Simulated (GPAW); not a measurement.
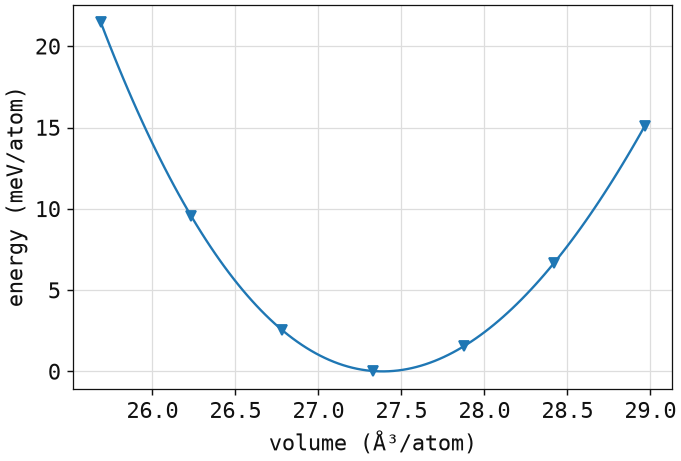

The figure shows the energy against volume for ScBi, space group Fm-3m (No. 225).

Structure:
```cif
data_structure
_symmetry_space_group_name_H-M 'P 1'
_symmetry_Int_Tables_number 1
_cell_length_a 4.2597
_cell_length_b 4.2597
_cell_length_c 4.2597
_cell_angle_alpha 60.000
_cell_angle_beta 60.000
_cell_angle_gamma 60.000
_cell_volume 54.66
loop_
_atom_site_label
_atom_site_type_symbol
_atom_site_fract_x
_atom_site_fract_y
_atom_site_fract_z
_atom_site_occupancy
Bi1 Bi 0.00000 0.00000 0.00000 1
Sc1 Sc 0.50000 0.50000 0.50000 1
```

How it was computed, with GPAW 26.7.0: PAW DFT in plane waves, on a grid or in atomic orbitals, no spin polarisation; energies at scaled volumes of the given cell, shape and fractions fixed, counted from the fit's minimum, third-order Birch-Murnaghan fit. Level: PBE.

- k mesh: 8×8×8
- occupations: Fermi–Dirac
- smearing width: 0.05 eV
- potentials: GPAW PAW data sets (gpaw data 1.2.1)
- wave cutoff: 600 eV
- program settings: basis pw

This calculation gives: equilibrium volume 27.39 Å³/atom and bulk modulus 58.5 GPa.

Now Sc is replaced by Te on all its sites, which gives BiTe in the same structure. The second calculation uses k mesh 7×7×7. What happens?

The equilibrium volume rises from 27.39 to 34.37 Å³/atom (+25 %) and the bulk modulus falls from 58.5 to 46.6 GPa (−20 %).

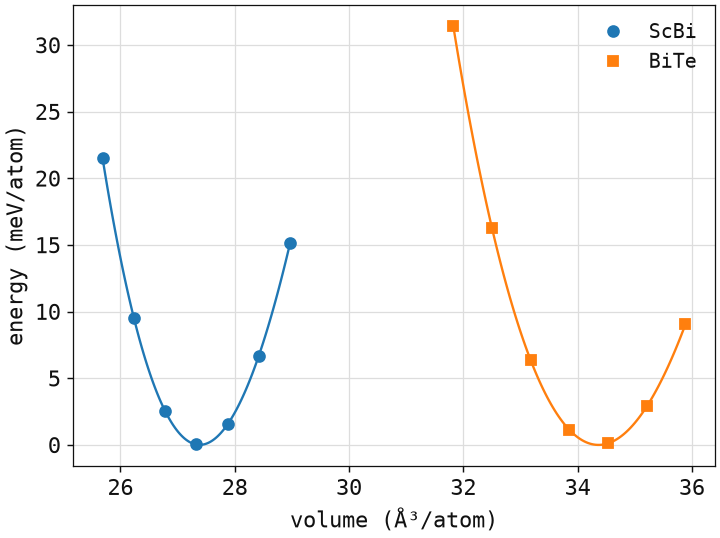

The two results together.

For both, limits of the calculation: spin-orbit coupling left out, heavy elements.

V0 and the bulk modulus come from third-order Birch–Murnaghan fits.

Cost: of two timed runs behind this (PBE equation of state; inputs of 2 atoms), the shorter needed 2.3 min of wall time and the longer 2.5 min, on one thread of Arm Neoverse V1 or Intel Xeon Platinum 8375C (Ice Lake). The hosts were shared with other jobs.
